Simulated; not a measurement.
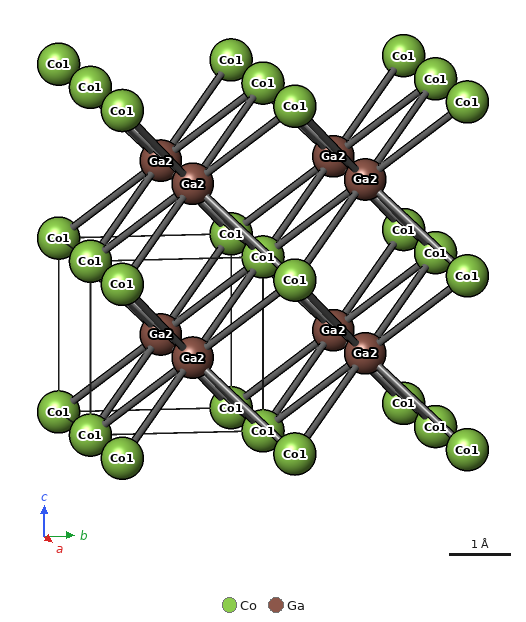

The structure (ball-and-stick view of the cell of the calculation, repeated 2 × 2 × 2, seen slightly off an axis; atoms are numbered from 1 in the order of the input).

## Single-point calculation, with input and output: GaCo

System: GaCo (Pm-3m, 2 atoms in the cell).
Method: DFT, PBE, plane waves, PAW, no spin polarisation.

The structure derives from an entry of the Crystallography Open Database. Figures and captions count atoms from 1; the log counts them from 0 in places.

Input
```yaml
crystal:
  lattice:
    - [2.912683, 0.0, 0.0]
    - [0.0, 2.912683, 0.0]
    - [0.0, 0.0, 2.912683]
  atoms:
    - { symbol: Co, position: [0.0, 0.0, 0.0] }
    - { symbol: Ga, position: [0.5, 0.5, 0.5] }
  symmetry: { tolerance: 0.0003 }
kpoints:
  mp_grid: { grid: [4, 4, 4], shift: [0, 0, 0] }
magnetization:
  spin_polarized: false
scf:
  occupations: { method: cold, width: 0.1834 }
hamiltonian:
  pseudopotentials: { kind: paw }
  xc: pbe
basis:
  ecutwfc: 420
output:
  forces: true
  stress: true
  eigenvalues: true
  write_density: true
  write_potential: true
  elf: true
  volumetric_format: npy
```

Launch command:
```bash
dft run input.yaml --threads 1 --pin off --max-ram 2560MiB --backend cpu --events-out ev --progress --plain --runs-dir out
```

Output
```
Engine: dft, aarch64-unknown-linux-gnu
Pseudopotentials: kind: paw
Pseudopotential: Co, paw, valence charge 17, recommended cutoff 420 eV (normal), Co.paw
Pseudopotential: Ga, paw, valence charge 13, recommended cutoff 420 eV (normal), Ga.paw
Functional definition: PBE
  parameter kappa = 0.804
  parameter beta = 0.06672455060314922
  exchange = pbe_x(kappa = kappa, mu = beta*pi^2/3)
  correlation = pbe_c(beta = beta)
Crystal: 2 atoms, lattice volume = 24.710 Å³
Basis set: ecut = 420 eV, 461 PW (Γ), exchange–correlation on 40×40×40 points (8 copies of the dense FFT grid, shifted against one another)
Bands: 19, of which v1, the nominal top of the filled ones, is band 15 counted from 1 (14 counted from 0)
Symmetry: 48 space group operations
Space group: Pm-3m (ITA 221), of the structure as read, at distance tolerance 8.7e-4 Å
k-points: 10 of 64
Non-local potential: Co, projectors of the file, l = 0: 3, l = 1: 2, l = 2: 3, l = 3: 1
Non-local potential: Ga, projectors of the file, l = 0: 2, l = 1: 2, l = 2: 3, l = 3: 1
PAW form: soft (Blöchl's): semilocal exchange-correlation on the pseudo side does not see the compensation charge
PAW one-centre angular grid: Co, 590 points (default); XC on 64 Gauss nodes
PAW one-centre angular grid: Ga, 590 points (default); XC on 64 Gauss nodes
Initial density: superposition of atomic densities (neutral atoms: chi_scale 0, normalization atom), corrected by the library's trained network
Initial wavefunctions: pseudopotential atomic-orbital guess
Functional: x = pbe(κ = 0.804, μ = 0.2195149727645171), c = pbe(β = 0.06672455060314922)
SCF iter   1: F=—  HF=-8909.611679 eV  |F-HF|=—  |Δ(HF+E_count)|=         —  Δρ=9.08e-3  dr2=1.47e-2  ethr=1.77e-3  ⟨swp⟩=4.9  Hψ=781  notcnv=0
preconditioner: auto → none  [insulator: Δε(μ)=0.239 eV  Ē_g=13.543 eV  σ=0.183 eV  W_gap=0.80  n_scr=6 (ndim 8)  ℏωp=35.0 eV  f_vac=0.000  D(μ)=1.59/eV (n_scr^D=18)  ε∞_Penn≈7.7]
SCF iter   2: F=—  HF=-8909.610520 eV  |F-HF|=—  |Δ(HF+E_count)|=   1.16e-3  S|Δr|=    0.00e0  Δρ=2.56e-3  dr2=1.43e-3  ethr=4.91e-5  ⟨swp⟩=1.0  Hψ=270  notcnv=0
SCF iter   3: F=—  HF=-8909.610421 eV  |F-HF|=—  |Δ(HF+E_count)|=   9.94e-5  S|Δr|=    0.00e0  Δρ=6.75e-4  dr2=9.04e-5  ethr=4.77e-6  ⟨swp⟩=1.1  Hψ=192  notcnv=0
SCF iter   4: F=—  HF=-8909.610297 eV  |F-HF|=—  |Δ(HF+E_count)|=   1.23e-4  S|Δr|=    0.00e0  Δρ=1.25e-4  dr2=1.91e-6  ethr=3.01e-7  ⟨swp⟩=2.1  Hψ=286  notcnv=0
SCF iter   5: F=-8909.610296 eV  HF=-8909.610296 eV  |F-HF|=2.31e-7  |Δ(HF+E_count)|=   1.35e-6  S|Δr|=    0.00e0  Δρ=4.06e-5  dr2=4.75e-8  ethr=3.33e-10  ⟨swp⟩=10.2  Hψ=1686  notcnv=0
SCF 1 converged in 5 iterations: F = -8909.610296 eV  dr2 = 4.75e-8
  greatest PAW one-centre occupation: 1.001 electrons in one spin orbital (limit 2), on the Co atom at site 0 (counted from 0), in its partial waves of l = 1
SCF converged after 5 iterations
Stability not checked: this state was not tested for a lower state beside it, because cold or Methfessel-Paxton smearing, or corrected tetrahedra, fill the levels in a way that the test cannot read (fill_not_monotonic; see scf.lower_state_search)
Free energy (F): -8909.610296 eV
Harris-Foulkes:  -8909.610296 eV  (|F-HF|=2.31e-7)
Internal energy: -8909.606724 eV  (E = F + TS)
E sigma→0 (E₀):  -8909.609105 eV
Entropy (-TS):   -0.003573 eV (-1.786 meV/atom)
Fermi energy:    16.272371 eV
--- Per-component energies (eV) ---
  E_band       = -234.656136
  E_kinetic    = 572.097529
  E_local      = -4563.141175  (includes V_loc(G=0)·N_el)
  E_nonlocal   = 885.351824
  E_hartree    = 2021.571172
  E_xc         = -228.211108
  E_vxc        = -263.500204  (∫ρ·V_xc dr)
  E_paw        = -3508.927484  (= ΣΔE_a)
  E_vpaw       = -908.599809  (= ΣTr[D̂ρ^β])
  E_aug_tail   = -0.000063  (compensation charges beyond the density's cutoff)
  E_ewald      = -4088.347417
  E_smearing   = -0.003573  (= −TS)
  E_closure    = -0.000000  (closes the sum)
  Σ components = -8909.610296   (vs F -8909.610296, Δ=0.00e0)
--- Forces (eV/Å), atoms counted from 1 ---
  atom   1  Co    -0.00000000    -0.00000000    -0.00000000
  atom   2  Ga     0.00000000    -0.00000000    -0.00000000
  max |Σ_I F_I| component: 9.99e-30 eV/Å
--- Stress (GPa, compression-positive) ---
       -4.669059       0.000000       0.000000
        0.000000      -4.669059       0.000000
        0.000000       0.000000      -4.669059
  P = ⅓ Tr σ = -4.6691 GPa (-46.691 kbar)
--- Band table (eV; the first three rows and the last of 10) ---
  k-point 0: bands = ["-78.3294", "-41.6422", "-41.6422", "-41.6422", "1.0759", "1.0759", "1.3903", "1.3903", "1.3903", "4.3700", "13.8281", "13.8281", "15.5732", "15.5732", "15.5732", "21.2322", "21.2322", "21.2322", "26.9589"]
  k-point 1: bands = ["-78.3284", "-41.6588", "-41.6409", "-41.6409", "1.0998", "1.1971", "1.3448", "1.3448", "1.4004", "5.5182", "13.0889", "13.9415", "15.0214", "15.0214", "15.5781", "17.2130", "23.0412", "23.0412", "27.1741"]
  k-point 2: bands = ["-78.3273", "-41.6754", "-41.6396", "-41.6396", "1.1237", "1.2999", "1.2999", "1.3100", "1.4105", "8.3487", "9.5116", "14.0608", "14.5955", "14.5955", "15.5831", "16.3731", "26.4854", "26.4854", "27.5286"]
  k-point 9: bands = ["-78.3228", "-41.6688", "-41.6688", "-41.6688", "1.1530", "1.1530", "1.1530", "1.5408", "1.5408", "12.3084", "12.3084", "12.3084", "16.0874", "16.0874", "16.5939", "19.9367", "19.9367", "19.9367", "20.8588"]
```

File rho_z.tsv
```
# z_ang	rho[e/angstrom^3]
# format = dft-planar-average/11
# lattice	2.912683000	0.000000000	0.000000000
# lattice	0.000000000	2.912683000	0.000000000
# lattice	0.000000000	0.000000000	2.912683000
# sites	2
# site	27	0.000000000	0.000000000	0.000000000
# site	31	1.456341500	1.456341500	1.456341500
0.000000	2.736364e0
0.145634	2.345126e0
0.291268	1.548658e0
0.436902	9.047931e-1
0.582537	5.617476e-1
0.728171	4.296787e-1
0.873805	4.373416e-1
1.019439	6.175294e-1
1.165073	1.086369e0
1.310707	1.773193e0
1.456341	2.136044e0
1.601976	1.773193e0
1.747610	1.086369e0
1.893244	6.175294e-1
2.038878	4.373416e-1
2.184512	4.296787e-1
2.330146	5.617476e-1
2.475781	9.047931e-1
2.621415	1.548658e0
2.767049	2.345126e0
```

File v_z.tsv
```
# z_ang	v_es[eV]	v_tot[eV]
# format = dft-planar-average/11
# xc	pbe
# density_cutoff_ev	1680
# datasets	Co=:simpson_from_first_knot:soft	Ga=:simpson_from_first_knot:soft
# lattice	2.912683000	0.000000000	0.000000000
# lattice	0.000000000	2.912683000	0.000000000
# lattice	0.000000000	0.000000000	2.912683000
# sites	2
# site	27	0.000000000	0.000000000	0.000000000
# site	31	1.456341500	1.456341500	1.456341500
0.000000	3.539231e0	-1.013259e1
0.145634	3.997542e0	-9.507356e0
0.291268	5.242492e0	-7.804976e0
0.436902	6.950352e0	-5.499233e0
0.582537	8.524511e0	-3.379193e0
0.728171	9.479662e0	-2.078526e0
0.873805	9.726101e0	-1.796149e0
1.019439	9.424494e0	-2.349207e0
1.165073	8.989180e0	-3.110512e0
1.310707	8.700568e0	-3.607333e0
1.456341	8.601593e0	-3.768907e0
1.601976	8.700568e0	-3.607333e0
1.747610	8.989180e0	-3.110512e0
1.893244	9.424494e0	-2.349207e0
2.038878	9.726101e0	-1.796149e0
2.184512	9.479662e0	-2.078526e0
2.330146	8.524511e0	-3.379193e0
2.475781	6.950352e0	-5.499233e0
2.621415	5.242492e0	-7.804976e0
2.767049	3.997542e0	-9.507356e0
```

Results in brief

| quantity | value |
| --- | --- |
| outcome | converged |
| space group (tolerance 0.01 Å) | Pm-3m (221) |
| electrons treated | 30 |
| free energy | −8909.6103 eV |
| Fermi energy | 16.272 eV |
| pressure | −4.67 GPa |
| largest force (length of the vector) | under 0.001 eV/Å |
| hardware | 1 thread of an Arm (aarch64) CPU, shared host |
| wall time | 1.2 s |
| peak memory | 0.26 GiB |

Notes

Settings noted for this run: kpoints.mp_grid.grid set to [4, 4, 4] (from [6, 6, 6]). These settings are looser than, or depart from, a standard set-up, so the numbers are not reference values for this system. The run has no spin polarisation, so a magnetic state may lie lower.
